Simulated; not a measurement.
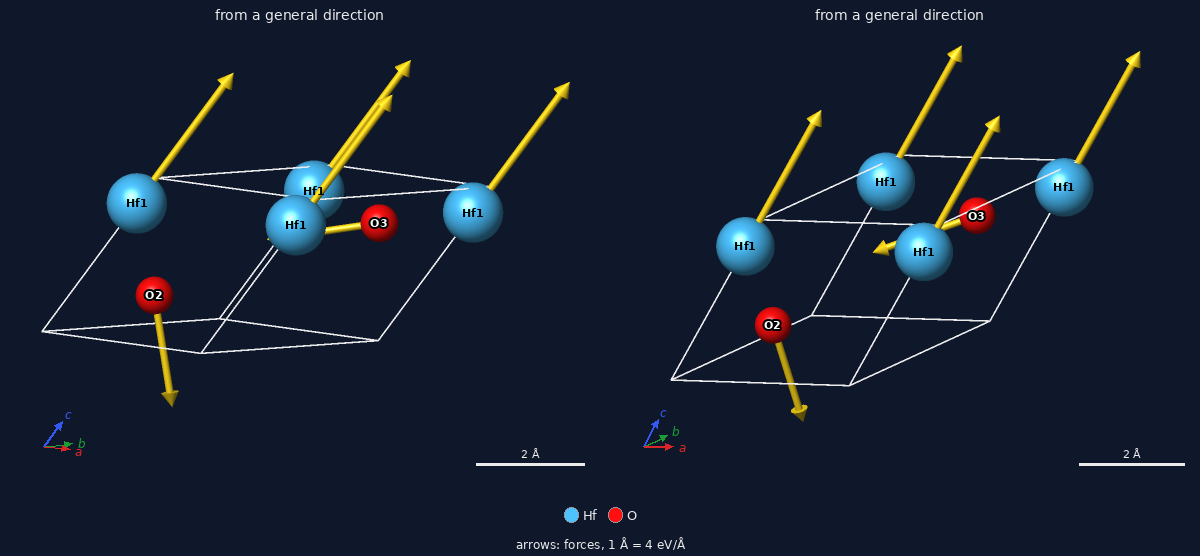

The figure gives a spheres-only picture of the atoms, viewed from two general directions. The outline marks the simulation cell. The arrows are the computed forces on the atoms.

System: HfO2. The calculation used DFT PBE, scalar-relativistic, plane waves, PAW, with a cutoff energy of 420 eV, an 8×8×8 sampling of the Brillouin zone, Gaussian smearing of 0.05 eV, no spin polarisation.

### Judging by the arrows, is the geometry relaxed?

No. The atoms still feel forces of up to about 10 eV/Å, far above a usual threshold of 0.01 to 0.03 eV/Å.

### Where is the maximum force, and how large is it?

Hf1, about 10 eV/Å.

### How big are the forces on each element on average?

Mean magnitudes: about Hf 10 eV/Å, O 7.2 eV/Å.

The initial geometry was a structure as deposited in the Crystallography Open Database. The cell was then strained or its atoms displaced on purpose. It was run through an electronic-structure code as a DFT input.

Time and hardware: the PBE single point behind this (3 atoms in its input) needed 14 s of wall time on one thread of Intel Xeon at 2.5 GHz (Skylake/Cascade Lake), with a peak memory of 0.39 GiB. The host was shared, and the program was a development build.
